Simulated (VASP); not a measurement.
**Energy of GaN along an even scaling of the cell**

System: GaN (F-43m, 2 atoms in the cell).
Method: Kohn-Sham DFT of a periodic cell, r2SCAN, VASP PAW PBE potentials, recommended, no spin polarisation (VASP 6.6.1).

The 7 runs differ only in the geometry, by an even scaling of the cell at fixed fractional positions. The structure derives from a Materials Project entry.

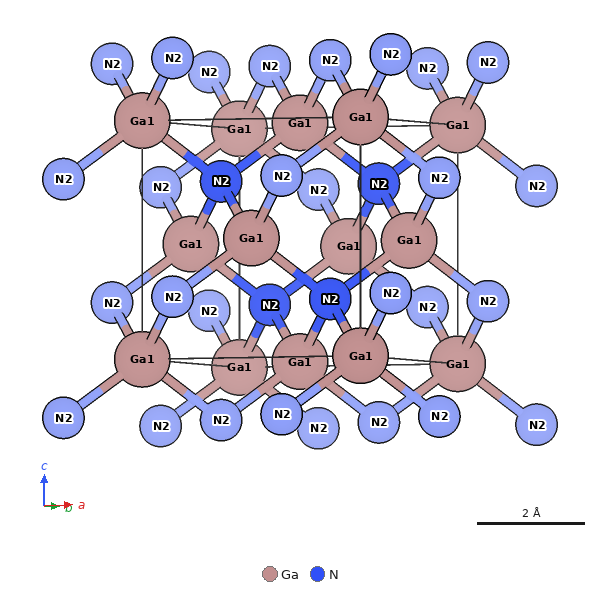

Figure 1. The structure of run 4 (ball-and-stick view of the cell 4 times as large as that of the calculation, set on its symmetry axes, seen at an oblique angle; neighbours outside the cell are drawn fainter; atoms are numbered from 1 in the order of the input).

### INCAR of run 4
```
SYSTEM = GaN
ALGO = Normal
EDIFF = 1E-6
ENCUT = 520
ISIF = 2
ISMEAR = -1
LASPH = .True.
LCHARG = .True.
LELF = .True.
LMIXTAU = .True.
LREAL = .False.
LVHAR = .True.
LWAVE = .False.
METAGGA = R2SCAN
NBANDS = 16
NELM = 60
PREC = Accurate
SIGMA = 0.05
```

### KPOINTS of run 4
```
k-points
0
Gamma
  10 10 10
  0 0 0
```

### POSCAR of run 4
```
GaN
1.0
    0.0000000000      2.2535006075      2.2535006075
    2.2535006075      0.0000000000      2.2535006075
    2.2535006075      2.2535006075      0.0000000000
Ga N
1 1
Direct
    0.0000000000      0.0000000000      0.0000000000
    0.2500000000      0.2500000000      0.2500000000
```

Command:
```bash
cat potpaw_PBE.64/Ga_d/POTCAR potpaw_PBE.64/N/POTCAR > POTCAR
mpirun -np 1 vasp_std > vasp.out
```

Lattice vectors (Å) and fractional positions of run 4:
```
   0.000000    2.253501    2.253501
   2.253501    0.000000    2.253501
   2.253501    2.253501    0.000000
Ga  0.000000  0.000000  0.000000
N   0.250000  0.250000  0.250000
```

Run 2 has the same physical settings and fractional positions; its lattice vectors (Å) are:
```
   0.000000    2.223044    2.223044
   2.223044    0.000000    2.223044
   2.223044    2.223044    0.000000
```

### Results, with one run withheld

| run | volume per atom (Å³) | free energy per atom, from the lowest run given (meV) | pressure (GPa) | gap on the mesh (eV) |
| --- | --- | --- | --- | --- |
| 1 | 10.757 | 28.06 | 13.63 | 2.53 |
| 2 | 10.986 | ? | ? | ? |
| 3 | 11.215 | 2.97 | 4.74 | 2.26 |
| 4 | 11.444 | 0.00 | −0.08 | 2.12 |
| 5 | 11.673 | 2.66 | −3.77 | 1.99 |
| 6 | 11.902 | 10.34 | −7.11 | 1.86 |
| 7 | 12.131 | 22.48 | −10.05 | 1.73 |

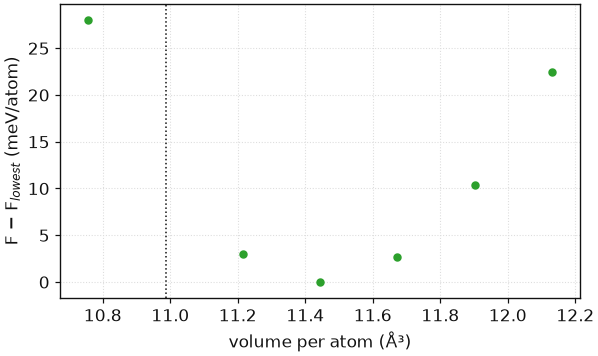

Figure 2. Free energy per atom of the runs given; the dotted line marks run 2.

What should run 2 give?

A cubic polynomial in V^(−2/3) (the Birch–Murnaghan form), fitted to the 6 runs given, misses them by at most 0.02 meV per atom. With x = V^(−2/3) − 0.19622 Å⁻², it reads F = 0.20688 − 543.25 x + 4.0244e+05 x² + 2.6262e+05 x³ (meV per atom). At run 2 it gives 12.07 meV per atom, and the run itself gives 12.06. The slope of the fit gives a pressure −dF/dV of 8.70 GPa there, and the run prints 8.57 GPa. The two needn't agree exactly: the fit is approximate, and the printed stress carries an error of its own. The fit has its minimum at 11.446 Å³ per atom, where V d²F/dV² gives 194 GPa: the bulk modulus at this level, since symmetry fixes the shape and the positions. The gap on the mesh goes, without turning, from 2.53 eV in run 1 to 1.73 eV in run 7; run 2 has 2.39 eV. These are gaps of this functional on this mesh, which can miss the band edges; they aren't the measured gap.

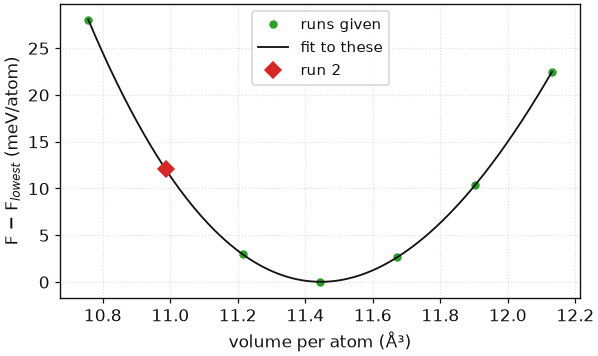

Figure 3. The fit and the withheld run.

### OSZICAR and lines of OUTCAR (run 2)
```
N       E                     dE             d eps       ncg     rms          rms(c)
DAV:   1     0.749712630153E+02    0.74971E+02   -0.10128E+04  1310   0.262E+03
DAV:   2    -0.200258620117E+02   -0.94997E+02   -0.88689E+02  1380   0.363E+02
DAV:   3    -0.267243238789E+02   -0.66985E+01   -0.66621E+01  1352   0.883E+01
DAV:   4    -0.268325501384E+02   -0.10823E+00   -0.10819E+00  1491   0.121E+01
DAV:   5    -0.268339447437E+02   -0.13946E-02   -0.13946E-02  1330   0.124E+00    0.734E+00
DAV:   6    -0.214942142311E+02    0.53397E+01   -0.41131E+00  1833   0.537E+01    0.279E+00
DAV:   7    -0.219345327659E+02   -0.44032E+00   -0.84463E-01  1484   0.116E+01    0.183E+00
DAV:   8    -0.217470396598E+02    0.18749E+00   -0.36311E-01  1298   0.793E+00    0.138E+00
DAV:   9    -0.217802272273E+02   -0.33188E-01   -0.19277E-01  1227   0.580E+00    0.699E-01
DAV:  10    -0.218740799015E+02   -0.93853E-01   -0.61097E-02  1222   0.394E+00    0.294E-01
DAV:  11    -0.218794959176E+02   -0.54160E-02   -0.18143E-03  1407   0.536E-01    0.277E-01
DAV:  12    -0.218796080369E+02   -0.11212E-03   -0.71102E-05  1335   0.106E-01    0.253E-01
DAV:  13    -0.218726516704E+02    0.69564E-02   -0.35106E-03  1293   0.724E-01    0.239E-01
DAV:  14    -0.218727897196E+02   -0.13805E-03   -0.26380E-04  1232   0.214E-01    0.179E-01
DAV:  15    -0.218727849188E+02    0.48008E-05   -0.12167E-05  1552   0.373E-02    0.164E-01
DAV:  16    -0.218728368768E+02   -0.51958E-04   -0.44414E-05  1472   0.104E-01    0.353E-02
DAV:  17    -0.218728129618E+02    0.23915E-04   -0.11451E-05  1592   0.859E-02    0.160E-02
DAV:  18    -0.218728208629E+02   -0.79011E-05   -0.30659E-06  1342   0.269E-02    0.103E-02
DAV:  19    -0.218728164196E+02    0.44433E-05   -0.28667E-06  1249   0.239E-02    0.273E-03
DAV:  20    -0.218728185136E+02   -0.20940E-05   -0.24117E-07   626   0.748E-03    0.264E-03
DAV:  21    -0.218728179412E+02    0.57235E-06   -0.13238E-07   626   0.526E-03
   1 F= -.21872818E+02 E0= -.21872818E+02  d E =-.743923E-10
[... from OUTCAR:]
  free energy    TOTEN  =       -21.87281794 eV
  energy without entropy =      -21.87281794  energy(sigma->0) =      -21.87281794
 E-fermi :   6.4126     XC(G=0): -12.8772     alpha+bet :-13.9364
  free  energy   TOTEN  =       -21.8728179412 eV
  energy  without entropy=      -21.8728179412  energy(sigma->0) =      -21.87281794
```

Wall time of the runs with 2 atoms in the input: r2SCAN equation of state (6 runs), 29 to 41 s each; r2SCAN single point, 46 s. They ran on one MPI rank of Intel Xeon Platinum 8488C (Sapphire Rapids). This isn't a like-for-like benchmark. The hosts were shared, so the times are rough.
